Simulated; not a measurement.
# Zr₂CN: what the fields show

```xyz
12
Lattice="3.2228 0.0000 0.0000 -1.6114 2.7910 0.0000 0.0000 0.0000 15.7888" Properties=species:S:1:pos:R:3 pbc="T T T"
Zr    0.0000    0.0000    3.9619
Zr    1.6114    0.9303    9.2249
Zr    0.0000    1.8607   14.4878
Zr    1.6114    0.9303    1.3010
Zr    0.0000    1.8607    6.5639
Zr    0.0000    0.0000   11.8269
N     0.0000    1.8607    2.6315
N     0.0000    0.0000    7.8944
N     1.6114    0.9303   13.1573
C     0.0000    0.0000    0.0000
C     1.6114    0.9303    5.2629
C     0.0000    1.8607   10.5259
```

Space group R-3m; a cell that goes back to a database of computed crystals (as listed there, or changed since), not necessarily the ambient phase; computed pressure about 5 GPa in this cell.

Computed with Kohn-Sham DFT of a periodic cell, LDA, built-in PAW.

The density is the valence pseudo-density of a PAW calculation; it isn't the true density close to the nuclei.

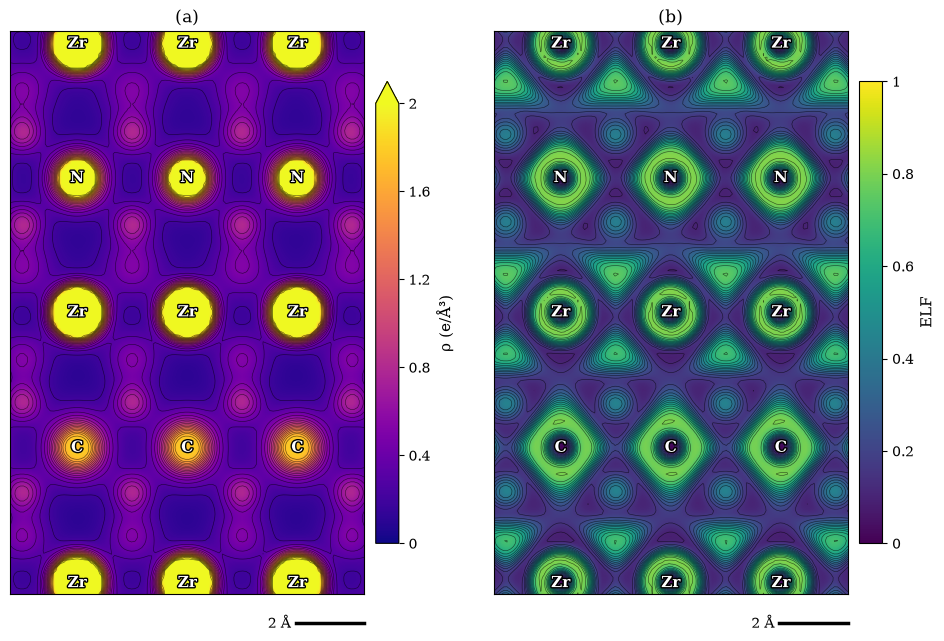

Figure 1. (a) valence charge density (pseudo); (b) electron localisation function on the (100) plane of the conventional cell.

Read the bonding off the picture.

The plane passes through Zr, N and C nuclei. Atoms just off the plane (Zr, 0.9 Å away, N, 0.9 Å away and C, 0.9 Å away) can leave unmarked features too. Zr–Zr (3.22 Å): ρ is about 0.18 e/Å³ halfway; the ELF is about 0.15 at the midpoint (no localised pair shows between them). Between the atoms the lowest density in this plane is 0.11 e/Å³. The features right at Zr lie inside the PAW spheres, where the map follows smoothed inner orbitals and isn't to be read closely.

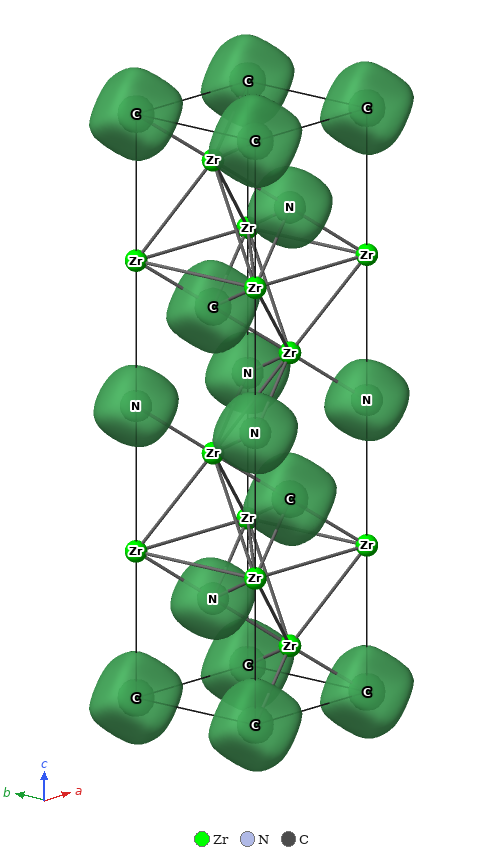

Figure 2. Isosurface of the electron localisation function at 0.6 (green), seen at an oblique angle. Core shells and regions of very low density are left out. Sticks mark near contacts.

Describe the localisation domains.

At this value the surface marks out three regions wrapped around C (the valence shell of each) and three regions wrapped around N (the valence shell of each), counted in one cell of 12 atoms. Regions shared between cells count once.


Zr–C (2.27 Å): the ELF peaks at about 0.75 in the valence shell of C, 0.7 Å from its nucleus, and drops to about 0.20 between the two atoms (no localised pair shows between them). Zr–N (2.29 Å): the ELF peaks at about 0.80 in the valence shell of N, 0.7 Å from its nucleus, and drops to about 0.15 between the two atoms (no localised pair shows between them).

Does the calculation give a band gap?

It is gapless in this calculation (a metal or semimetal).

Run time: a run of the LDA single point behind this (4 atoms in its input) took 3.3 s of wall time on 2 threads of Intel Xeon Platinum 8259CL (Skylake/Cascade Lake), with a peak memory of 0.41 GiB. Launch command: `dft run input.yaml --threads 2 --pin off --max-ram 5632MiB --backend cpu --events-out ev --progress --plain --runs-dir out`. The host was shared, so the time is rough. The program was a development build.
